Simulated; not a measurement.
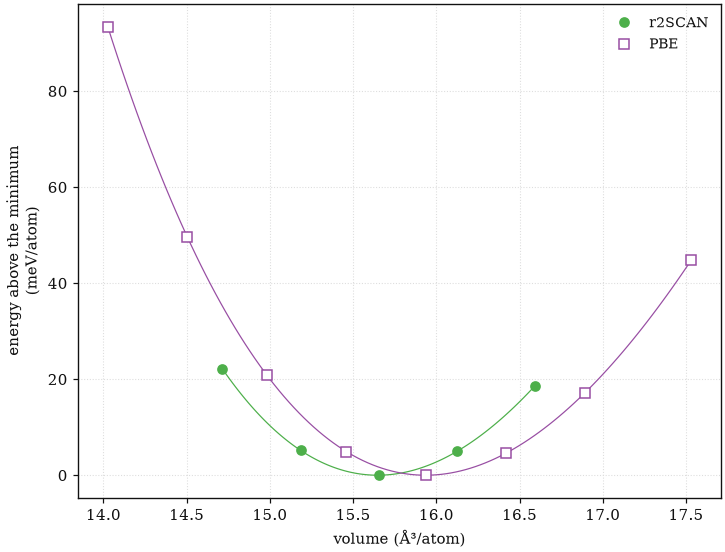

Plotted: energy above the minimum against volume, with one curve for each functional, for TiAl₃ (space group I4/mmm).

Calculation: third-order Birch-Murnaghan fit to density functional energies at scaled volumes of the given relaxed cell, shape and atoms relaxed at each volume (as far as symmetry leaves them free); energies count from the fitted minimum; plane waves with PAW datasets, Γ-centred k mesh. All runs: no spin polarisation.

```csv
setting,value
k mesh,16×16×16
occupations,Gaussian
smearing width,0.1 eV
```

Settings that differ: r2SCAN: wave cutoff 500 eV; PBE: wave cutoff 420 eV.

Q: Order the curves by fitted equilibrium volume, smallest first.

A: r2SCAN 15.65, PBE 15.93 Å³/atom.

Q: Order the curves by fitted bulk modulus, smallest first.

A: PBE 106, r2SCAN 115 GPa.

Cost: 13 of the runs behind this (inputs of 4 atoms) took 38 s to 3 min of wall time each (median 82 s), on one thread of Arm Neoverse V1 or Arm Neoverse V2. The hosts were shared with other jobs. The program was a development build.
